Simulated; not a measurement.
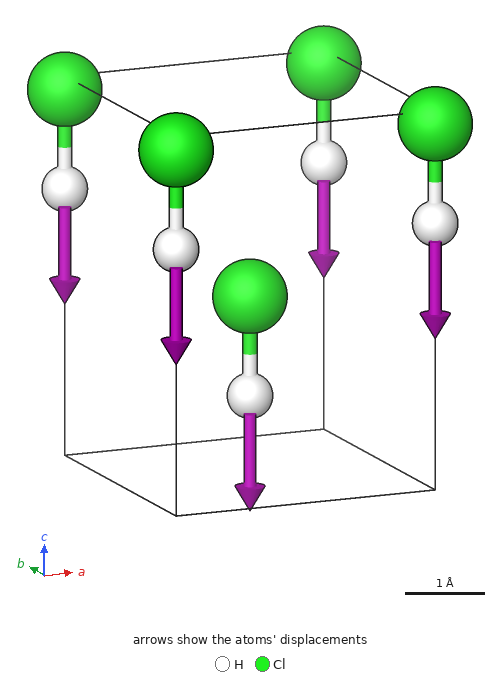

Lattice vibrations of crystalline HCl, at the zone centre. The optical levels lie at 162 (×2), 2693 cm⁻¹. One mode is drawn. Displacements are drawn as purple arrows; their common scale and sign are arbitrary. The picture is a ball-and-stick view of the conventional cell (2 times the calculation's cell), seen slightly off an axis. Lengths and directions refer to the drawn axes.

The calculation used an electronic-structure code, DFT LDA, scalar-relativistic, plane waves, PAW. (plane-wave cutoff 420 eV; k-point mesh 10 × 10 × 10; occupations fixed; no spin polarisation)

Frequencies are those without the non-analytic (LO–TO) term.

Question: To which level does it belong?

Answer: The level at 2693 cm⁻¹. This is the A₁ mode, the highest optical level, infrared- and Raman-active by symmetry. The Cl atoms hardly move; the H sublattice moves as a whole against them, along c; of the bonds it mainly stretches Cl–H; the kinetic energy is shared as H 97 %, Cl 3 %. Its infrared intensity is 7.8 (D/Å)²/amu.

The LDA phonon run behind this needed 48 s on one thread (processor not recorded). The program was a development build.
